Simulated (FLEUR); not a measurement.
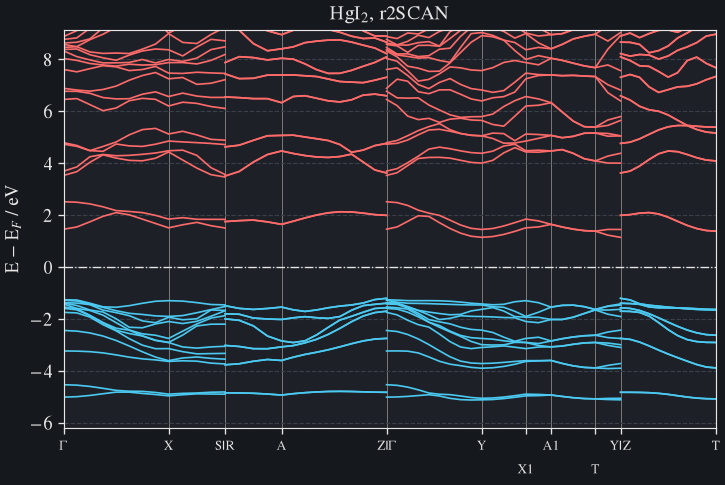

Write a caption that states what the plot shows.

Band structure of HgI₂, space group Cmc2_1 (No. 36), 6 atoms in the primitive cell (a = 4.40 Å, b = 4.40 Å, c = 13.94 Å, α = 90.00°, β = 90.00°, γ = 114.85°). Level of theory: r2SCAN, all-electron, no spin polarisation, no spin-orbit coupling, 7×7×2 k mesh, Fermi-Dirac smearing of 0.05 eV; code FLEUR. Energies are counted from the Fermi level. The path has few k points, so lines between them are rough.

A semiconductor. The gap along this path is 2.35 eV and indirect, from the valence-band top at Z to the conduction-band bottom at Y; the smallest direct gap is 2.57 eV, at Y. At Γ the top valence band lies only 0.05 eV lower. Two bands meet at the valence-band top at Z: it is doubly degenerate (spin aside). The next level lies only 0.19 eV lower. The top valence band spans 0.5 eV and the lowest conduction band 1.0 eV. The direct gaps are 2.72 eV at Γ, 3.02 eV at T and 2.81 eV at X.

The meta-GGA is that of a development version, with a GGA for the radial functions and cores and without core tails. Spin-orbit coupling is left out, which matters for Hg and I. LDA, GGA and most meta-GGA functionals understate gaps. The usual form of HgI2 is red tetragonal. In reduced coordinates of the cell that was run, X is (0.352, 0.352, 0), S is (0, 0.5, 0), R is (0, 0.5, 0.5), A is (0.352, 0.352, 0.5), Z is (0, 0, 0.5), Y is (−0.5, 0.5, 0), X1 is (−0.352, 0.648, 0), A1 is (−0.352, 0.648, 0.5) and T is (−0.5, 0.5, 0.5).

The r2SCAN band structure behind this (6 atoms in its input) took 46 min on 4 MPI ranks of Arm Neoverse V2. The command was `inpgen -f crystal.txt -profile fastHighL; mpirun -n 4 fleur_MPI -pe_per_kpt 1; mpirun -n 4 fleur_MPI -pe_per_kpt 1 (bands)`. The host was shared with other jobs.
